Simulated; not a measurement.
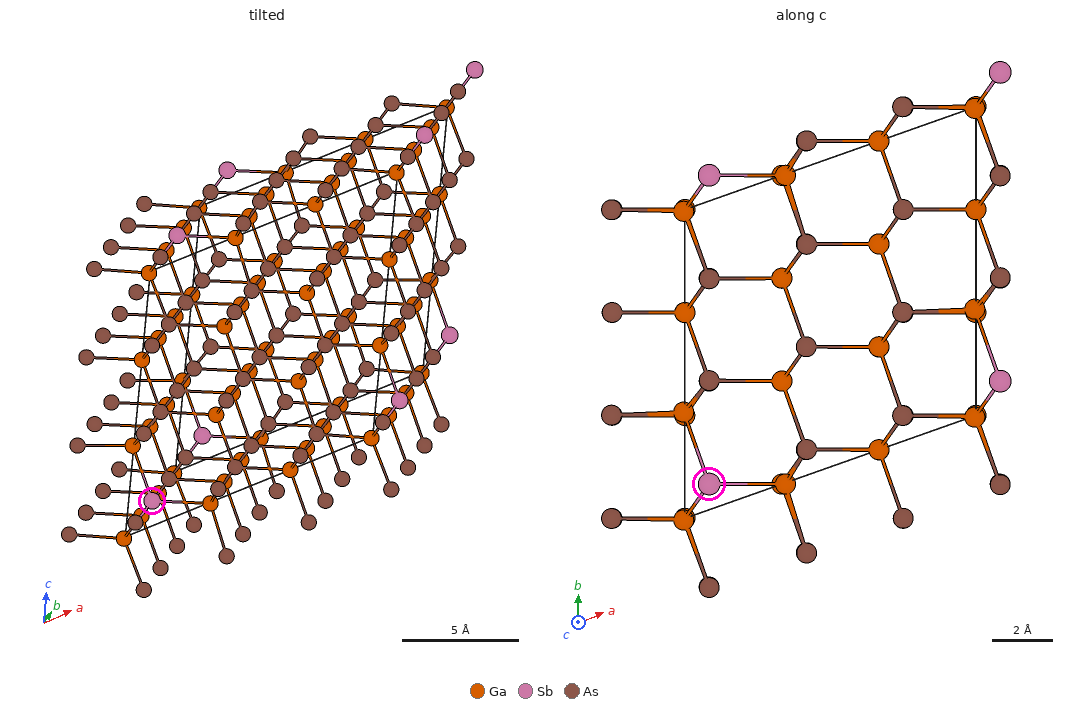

Shown here is a ball-and-stick view of the crystal, taken slightly off an axis and along the c axis. The simulation cell is outlined; an atom on or near a face, edge or corner is repeated at each equivalent position. Bonded atoms from the next cells complete the picture.

Cell constants: a = 11.993 Å, b = 11.993 Å, c = 11.993 Å, α = 60.00°, β = 60.00°, γ = 60.00°.

The composition is Ga$_{27}$SbAs$_{26}$.

Q: What kind of lattice is this?

A: Face-centred cubic.

Q: Describe the circled atom and its bonds.

A: It is the only antimony atom in the cell, bonded to four Ga in a tetrahedral arrangement at about 2.6 Å.

Q: How many neighbours does As have, and of what kind?

A: Four Ga in a tetrahedral arrangement at about 2.4 Å.

Q: What extended units do the bonds make?

A: The bonds build a three-dimensional framework.

Q: State the coordination numbers.

A: Counting the bonds as drawn, the numbers of neighbours are Ga 4.

The starting point was a structure as deposited in the Crystallography Open Database, repeated into a supercell with a point defect put in. The atoms were relaxed in a fixed cell with DFT, PBE, plane-wave PAW, scalar-relativistic.

Cost: a run of the calculation behind this (54 atoms in its input) took 78 s of wall time on 4 threads of Intel Xeon 6975P-C (Granite Rapids), with a peak memory of 5.9 GiB. Command: `dft run input.yaml --threads 4 --pin off --max-ram 8192MiB --backend cpu --events-out ev --progress --plain --runs-dir out`. The host was shared with other jobs. The program was a development build.
